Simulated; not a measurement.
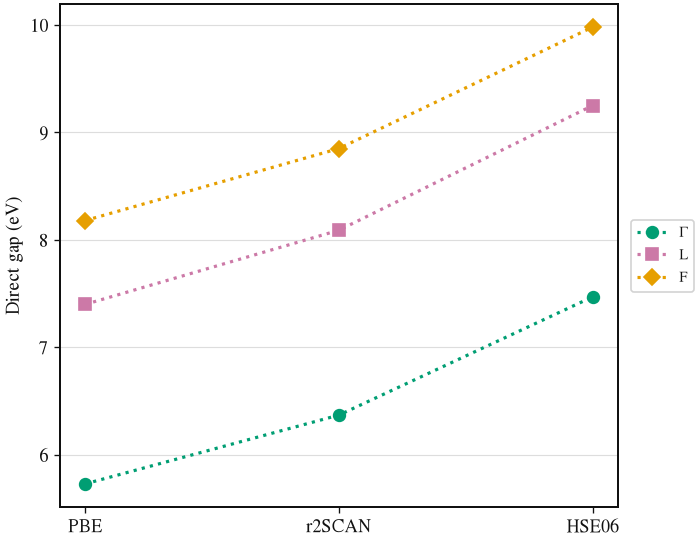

Direct gap at each named k point, by several methods on one cell of SiO2, space group R32 (No. 155), 9 atoms in the primitive cell, relaxed with r2SCAN; a = 7.956 Å, c = 7.849 Å (hexagonal axes). All runs are without spin-orbit coupling and carry no moments. In reduced coordinates of the cell that was run, L is (0.5, 0, 0) and F is (0.5, −0.5, 0). The cell is at 4 GPa in PBE.

```csv
method,program,Γ (eV),L (eV),F (eV)
PBE,unnamed code,5.73,7.40,8.18
r2SCAN,unnamed code,6.37,8.09,8.85
HSE06,unnamed code,7.47,9.25,9.98
```

**Estimate the PBE0 values. It was run as: PBE0, built-in PAW set, 4×4×4 k mesh, 420 eV cutoff, fixed occupations.**

PBE0 keeps the long-range exact exchange that HSE06 screens off, so it lies above HSE06, here by 0.77 eV at Γ. PBE0 gives 8.24 eV at Γ, 10.02 eV at L and 10.75 eV at F, which is +2.51 eV from PBE at Γ.

**Does PBE0 open these direct gaps by one amount over PBE?**

The shifts are +2.51 eV at Γ, +2.62 eV at L and +2.57 eV at F, and at points that aren't plotted +2.49 eV (Z) and +2.47 eV (Q): over the named points that both runs hold, a spread of 0.15 eV on a mean of 2.53 eV, so one shift describes them well.

**How do the methods rank at Γ?**

From low to high: PBE 5.73, r2SCAN 6.37, HSE06 7.47, PBE0 8.24 eV.

Settings. PBE: built-in PAW set, 6×6×6 k mesh, 420 eV cutoff, Fermi-Dirac smearing of 0.02 eV. r2SCAN: built-in PAW set, 6×6×6 k mesh, 500 eV cutoff, fixed occupations. HSE06: built-in PAW set, 4×4×4 k mesh, 420 eV cutoff, fixed occupations.

The usual form of SiO2 is α-quartz. r2SCAN, HSE06 and PBE0: the PAW data sets were made with another functional. LDA, GGA and most meta-GGA functionals understate gaps. In reduced coordinates of the cell that was run, Z is (0.5, −0.5, 0.5) and Q is (0.383, 0.383, 0.383).

Wall times with 9 atoms in the input: PBE band structure, 5 s; r2SCAN single point, 5.2 s; PBE0 single point, 46 s; HSE06 single point, 67 s. They ran on 4 threads of Intel Xeon 6975P-C (Granite Rapids). Launch command: `dft run input.yaml --threads 4 --pin off --max-ram 6451MiB --backend cpu --events-out ev --progress --plain --runs-dir out`. The times give a sense of scale, and aren't a controlled comparison. The hosts were shared, so the times are rough. The program was a development build.
